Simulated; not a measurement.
Geometry relaxation, with input and output: C (part 2 of 2)

The same run, continued: C (P6₃/mmc, 4 atoms in the cell); DFT PBE+D3(BJ), scalar-relativistic, plane waves, PAW, no spin polarisation; cutoff 420 eV, 21×21×6 k-mesh, Gaussian smearing of 0.1 eV. The structure derives from a Materials Project entry.

Geometry of the input (Å; fractional positions):
```
2.4372  0.0000  0.0000
-1.2186  2.1106  0.0000
0.0000  0.0000  6.4851
C  0.0000  0.0000  0.2500
C  0.0000  0.0000  0.7500
C  0.3333  0.6667  0.2500
C  0.6667  0.3333  0.7500
```

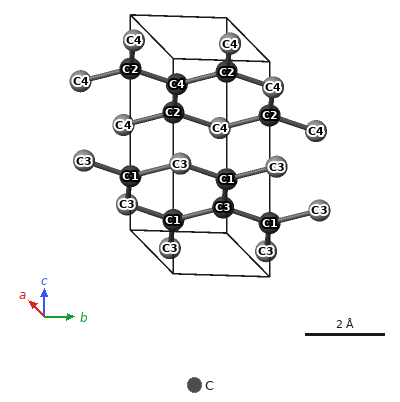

The geometry at step 3 of the log (ball-and-stick view of the cell of the calculation, seen at an oblique angle; neighbours outside the cell are drawn fainter; atoms are numbered from 1 in the order of the input).

Output, continued:
```
SCF iter   1: F=—  HF=-1004.324462 eV  |F-HF|=—  |Δ(HF+E_count)|=         —  Δρ=1.74e-6  dr2=1.49e-10  ethr=1.33e-7  ⟨swp⟩=3.6  Hψ=19214  notcnv=0
eigensolver tolerance schedule: the retry pair's looser diagonalisation over-reported the residual by 142575.84 of it (diagonalisation noise at an unbounded share of the residual, at the tolerance the schedule requests for it); recorded, not acted on — ethr = c·dr2/N_el stays at c = 1.0e-1
SCF iter   2: F=—  HF=-1004.324466 eV  |F-HF|=—  |Δ(HF+E_count)|=   4.33e-6  Δρ=9.80e-7  dr2=4.17e-11  ethr=1.00e-12  ⟨swp⟩=3.8  Hψ=5901  notcnv=0
iter 3 did not close the SCF: its close was put off for the readings that it lacked (scf_convergence_deferred on its scf_iter line)
SCF iter   3: F=-1004.324466 eV  HF=-1004.324466 eV  |F-HF|=4.87e-11  |Δ(HF+E_count)|=  2.74e-10  Δρ=3.73e-7  dr2=5.34e-12  ethr=1.00e-12  ⟨swp⟩=2.0  Hψ=2608  notcnv=0
iter 4 did not close the SCF: its close was put off for the readings that it lacked (scf_convergence_deferred on its scf_iter line)
SCF iter   4: F=-1004.324466 eV  HF=-1004.324466 eV  |F-HF|=5.68e-13  |Δ(HF+E_count)|=  5.13e-11  Δρ=2.00e-8  dr2=1.30e-13  ethr=1.00e-12  ⟨swp⟩=1.0  Hψ=2304  notcnv=0
iter 5 did not close the SCF: its close was put off for the readings that it lacked (scf_convergence_deferred on its scf_iter line)
SCF iter   5: F=-1004.324466 eV  HF=-1004.324466 eV  |F-HF|=0.00e0  |Δ(HF+E_count)|=  3.41e-13  Δρ=1.20e-8  dr2=4.18e-14  ethr=1.00e-12  ⟨swp⟩=1.0  Hψ=2304  notcnv=0
iter 6 did not close the SCF: its close was put off for the readings that it lacked (scf_convergence_deferred on its scf_iter line)
SCF iter   6: F=-1004.324466 eV  HF=-1004.324466 eV  |F-HF|=6.82e-13  |Δ(HF+E_count)|=  4.55e-13  Δρ=3.40e-9  dr2=2.50e-15  ethr=1.00e-12  ⟨swp⟩=1.0  Hψ=2304  notcnv=0
SCF iter   7: F=-1004.324466 eV  HF=-1004.324466 eV  |F-HF|=1.14e-13  |Δ(HF+E_count)|=  2.27e-13  Δρ=7.23e-10  dr2=1.04e-16  ethr=1.00e-12  ⟨swp⟩=2.8  Hψ=7648  notcnv=0
SCF 6 converged in 7 iterations: F = -1004.324466 eV  dr2 = 1.04e-16
relax step   6: F+E_penalty+E_count = -1004.32446611 eV  Δ(F+E_penalty+E_count) = +9.154e-6 eV  max|allowed force component| = 1.536e-15 eV/Å  Δτ_max = 0.0000 Å  P = +2.674 GPa  Ω = 33.359 Å³  fix = [volume]  reactions: volume +2.674 GPa  stress off target by 2.12e-3 GPa on what of the cell is left free  SCF on the basis re-selected at this cell (its energy is not comparable with the rows above)  (7 SCF iters)
```

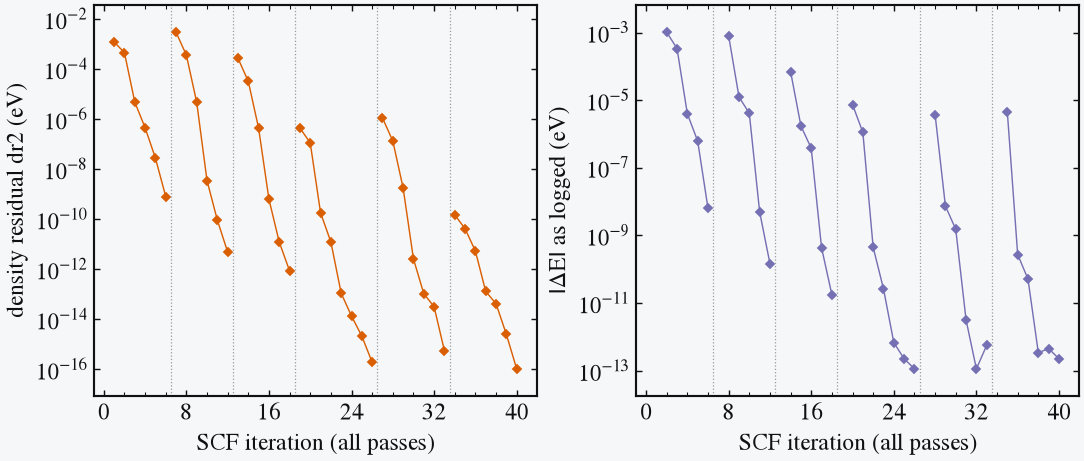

Convergence of the self-consistent field: density residual dr2 and size of the energy change against the SCF iteration. The dotted lines part the SCF passes of the relaxation: geometry steps, rejected trials and re-solves on a re-selected basis. The 6 passes take 6 to 8 iterations each, 40 in all.

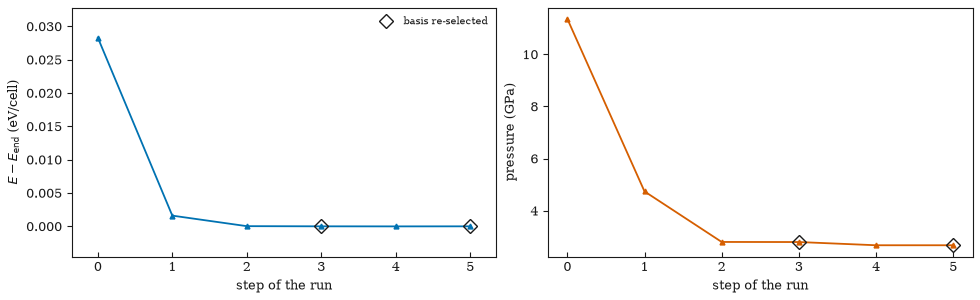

Progress of the relaxation, step by step (the first geometry is step 0 here and step 1 in the log).

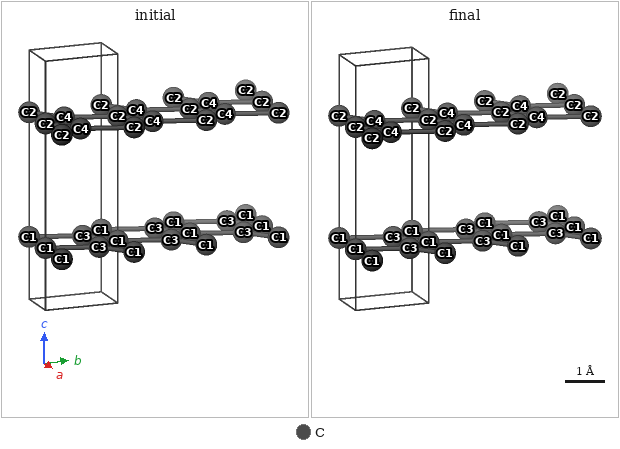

Before (left) and after (right) the relaxation, at one scale (ball-and-stick view of the cell of the calculation, repeated 2 × 3 × 1, seen slightly off an axis). Over 3 geometry steps the energy falls by 28.3 meV per cell of the calculation. All forces vanish by symmetry, so only the cell relaxes. The pressure goes from 11.36 to 2.67 GPa. 1 further SCF at an unchanged geometry re-selected the plane-wave basis for the new cell. No atom moves by more than 0.005 Å relative to the cell. The drawn cell changes at constant volume: a = b 2.437 → 2.460 Å (+0.9 %), c 6.485 → 6.366 Å (−1.8 %). Among the contacts that change: C1–C3 1.407 → 1.420 Å. The space group stays P6_3/mmc (No. 194). The energy change given includes the shifts at the re-selections in mid-walk, which come without any move. A last SCF at the same geometry on a re-selected plane-wave basis shifts the energy by +0.0 meV per cell of the calculation. (Atoms are counted from 1 in the order of the input.)

```
basis re-selected at this cell: Δ(F+E_penalty+E_count) = +9.154e-6 eV, ΔP = -0.000 GPa vs the last step (what re-selecting the basis moved, of the pressure what is left beyond the Pulay correction that the steps carried, after the strain that the cell walked since its last selection, with what the two solves' SCF thresholds leave and, on support functions, any second-order correction that the steps lacked; it is no measure of the basis error at this ecutwfc). This SCF's stress stands 2.12e-3 GPa from its target on what of the cell is left free (relax.cell.stress_tol is 1.00e-1 GPa) and its largest allowed force component is 1.54e-15 eV/Å (relax.f_tol is 1.00e-2 eV/Å): within both
SCF converged after 7 iterations
Free energy (F): -1004.324466 eV
Harris-Foulkes:  -1004.324466 eV  (|F-HF|=1.14e-13)
Internal energy: -1004.323892 eV  (E = F + TS)
E sigma→0 (E₀):  -1004.324179 eV
Entropy (-TS):   -0.000575 eV (-0.144 meV/atom)
Fermi energy:    7.612721 eV
--- Per-component energies (eV) ---
  E_band       = -24.187230
  E_kinetic    = 364.814482
  E_local      = -559.139691  (includes V_loc(G=0)·N_el)
  E_nonlocal   = 109.436389
  E_hartree    = 163.147840
  E_xc         = -192.400618
  E_vxc        = -238.277571  (∫ρ·V_xc dr)
  E_paw        = -397.460372  (= ΣΔE_a)
  E_vpaw       = -27.316545  (= ΣTr[D̂ρ^β])
  E_aug_tail   = 0.000027  (compensation charges beyond the density's cutoff)
  E_ewald      = -492.056296
  E_disp       = -0.665652  (pairwise vdW)
  E_smearing   = -0.000575  (= −TS)
  E_closure    = 0.000000  (closes the sum)
  Σ components = -1004.324466   (vs F -1004.324466, Δ=0.00e0)
--- Forces (eV/Å), atoms counted from 1 ---
  atom   1  C      0.00000000     0.00000000     0.00000000
  atom   2  C      0.00000000    -0.00000000    -0.00000000
  atom   3  C      0.00000000    -0.00000000    -0.00000000
  atom   4  C      0.00000000     0.00000000     0.00000000
  max |Σ_I F_I| component: 2.22e-16 eV/Å
--- Stress (GPa, compression-positive) ---
        2.675506       0.000000       0.000000
        0.000000       2.675506       0.000000
        0.000000       0.000000       2.672329
  P = ⅓ Tr σ = 2.6744 GPa (26.744 kbar)
--- Band table (eV; the first three rows and the last of 192) ---
  k-point 0: bands = ["-12.1382", "-11.6934", "-1.1711", "1.3711", "4.6168", "4.6168", "4.6478", "4.6478", "12.3915", "16.0061", "16.0061", "16.0863"]
  k-point 1: bands = ["-12.1109", "-11.7260", "-1.0289", "1.1570", "4.6192", "4.6192", "4.6466", "4.6466", "12.7965", "16.0114", "16.0114", "16.0813"]
  k-point 2: bands = ["-12.0346", "-11.8128", "-0.6261", "0.6181", "4.6249", "4.6249", "4.6405", "4.6405", "13.9010", "16.0260", "16.0260", "16.0651"]
  k-point 191: bands = ["-4.9663", "-4.9663", "-4.9543", "-4.9543", "-2.9562", "-2.9562", "7.6114", "7.6114", "7.6430", "7.6430", "17.7759", "17.7759"]
--- Relaxed structure (4 steps of the walk, 4 accepted, 2 SCFs on fresh bases) ---
  F+E_penalty+E_count = -1004.32446611 eV   max|allowed force component| = 1.536e-15 eV/Å   (the final SCF, on the basis selected at the relaxed cell)
  cell:  # Å, volume = 33.3589 Å³
    - [2.4599298445616373, -5.346352727605269e-34, 3.35817780702706e-33]
    - [-1.2299649222808187, 2.1303617369178833, -1.7843179325975842e-33]
    - [8.935852251945389e-33, -3.2332346456609272e-34, 6.365548197673599]
  atoms:
    - { symbol: C, position: [-3.132111907131179e-34, -1.411313814376841e-32, 0.25] }
    - { symbol: C, position: [-1.8592882155716714e-33, 1.3139818271784384e-32, 0.7500000000000001] }
    - { symbol: C, position: [0.33333333333333326, 0.6666666666666666, 0.25] }
    - { symbol: C, position: [0.6666666666666666, 0.3333333333333333, 0.7500000000000001] }
```

Trajectory as extended XYZ (Å, eV, eV/Å), 6 frames, from step=1 to step=6:
```
4
Lattice="2.4372 0.0000 0.0000 -1.2186 2.1106 0.0000 0.0000 0.0000 6.4851" Properties=species:S:1:pos:R:3:forces:R:3 step=1 energy=-1004.29616 pressure_GPa=11.36
C     0.0000    0.0000    1.6213    0.0000   0.0000   0.0000
C     0.0000    0.0000    4.8638    0.0000   0.0000   0.0000
C     0.0000    1.4071    1.6213    0.0000   0.0000   0.0000
C     1.2186    0.7035    4.8638    0.0000   0.0000   0.0000
4
Lattice="2.4544 0.0000 0.0000 -1.2272 2.1256 0.0000 0.0000 0.0000 6.3944" Properties=species:S:1:pos:R:3:forces:R:3 step=2 energy=-1004.32286 pressure_GPa=4.74
C     0.0000    0.0000    1.5986    0.0000   0.0000   0.0000
C     0.0000    0.0000    4.7958    0.0000   0.0000   0.0000
C     0.0000    1.4170    1.5986    0.0000   0.0000   0.0000
C     1.2272    0.7085    4.7958    0.0000   0.0000   0.0000
4
Lattice="2.4596 0.0000 0.0000 -1.2298 2.1301 0.0000 0.0000 0.0000 6.3673" Properties=species:S:1:pos:R:3:forces:R:3 step=3 energy=-1004.32444 pressure_GPa=2.80
C     0.0000    0.0000    1.5918    0.0000   0.0000   0.0000
C     0.0000    0.0000    4.7755    0.0000   0.0000   0.0000
C     0.0000    1.4200    1.5918    0.0000   0.0000   0.0000
C     1.2298    0.7100    4.7755    0.0000   0.0000   0.0000
4
Lattice="2.4596 0.0000 0.0000 -1.2298 2.1301 0.0000 0.0000 0.0000 6.3673" Properties=species:S:1:pos:R:3:forces:R:3 step=4 energy=-1004.32447 pressure_GPa=2.80
C     0.0000    0.0000    1.5918    0.0000   0.0000   0.0000
C     0.0000    0.0000    4.7755    0.0000   0.0000   0.0000
C     0.0000    1.4200    1.5918    0.0000   0.0000   0.0000
C     1.2298    0.7100    4.7755    0.0000   0.0000   0.0000
4
Lattice="2.4599 0.0000 0.0000 -1.2300 2.1304 0.0000 0.0000 0.0000 6.3655" Properties=species:S:1:pos:R:3:forces:R:3 step=5 energy=-1004.32448 pressure_GPa=2.67
C     0.0000    0.0000    1.5914    0.0000   0.0000   0.0000
C     0.0000    0.0000    4.7742    0.0000   0.0000   0.0000
C     0.0000    1.4202    1.5914    0.0000   0.0000   0.0000
C     1.2300    0.7101    4.7742    0.0000   0.0000   0.0000
4
Lattice="2.4599 0.0000 0.0000 -1.2300 2.1304 0.0000 0.0000 0.0000 6.3655" Properties=species:S:1:pos:R:3:forces:R:3 step=6 energy=-1004.32447 pressure_GPa=2.67
C     0.0000    0.0000    1.5914    0.0000   0.0000   0.0000
C     0.0000    0.0000    4.7742    0.0000   0.0000   0.0000
C     0.0000    1.4202    1.5914    0.0000   0.0000   0.0000
C     1.2300    0.7101    4.7742    0.0000   0.0000   0.0000
```

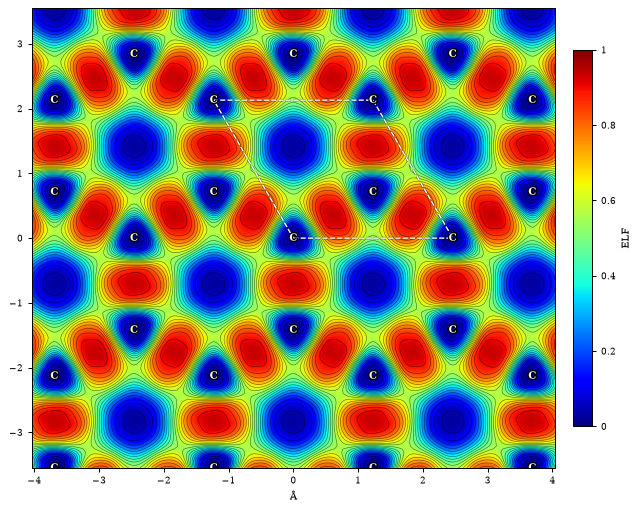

Electron localisation function on the (001) plane of the conventional cell. The plotted fields are those of the smooth pseudo-waves, so they aren't physical inside the PAW spheres.

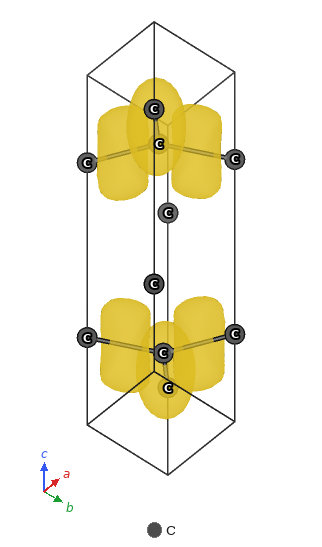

Isosurface of the ELF at 0.7 (yellow), seen at an oblique angle. Only the valence region is drawn (cores and ρ < 0.01 e/Å³ removed). Sticks mark near contacts. The outline is the cell set on symmetry axes. Along the contacts the grid gives the following. C–C (1.42 Å): the ELF peaks at about 0.95 between the atoms (localised, shared-pair bonding).

Summary:

```json
{"quantity": "outcome", "value": "converged"}
{"quantity": "space group (tolerance 0.01 Å)", "value": "P6₃/mmc (194)"}
{"quantity": "electrons treated", "value": "16"}
{"quantity": "free energy", "value": "−1004.3245 eV"}
{"quantity": "Fermi energy", "value": "7.613 eV"}
{"quantity": "gap on the k-point mesh", "value": "none (metallic)"}
{"quantity": "pressure", "value": "2.67 GPa"}
{"quantity": "final volume", "value": "33.36 Å³"}
{"quantity": "largest force (length of the vector) at the end", "value": "under 0.001 eV/Å"}
{"quantity": "final cell", "value": "a = 2.460 Å, b = 2.460 Å, c = 6.366 Å, α = 90.00°, β = 90.00°, γ = 120.00°"}
{"quantity": "wall time", "value": "21 s"}
{"quantity": "peak memory", "value": "0.38 GiB"}
```

Hardware used: one thread of Intel Xeon Platinum 8488C (Sapphire Rapids). The host was shared with other jobs. The program was a development build.
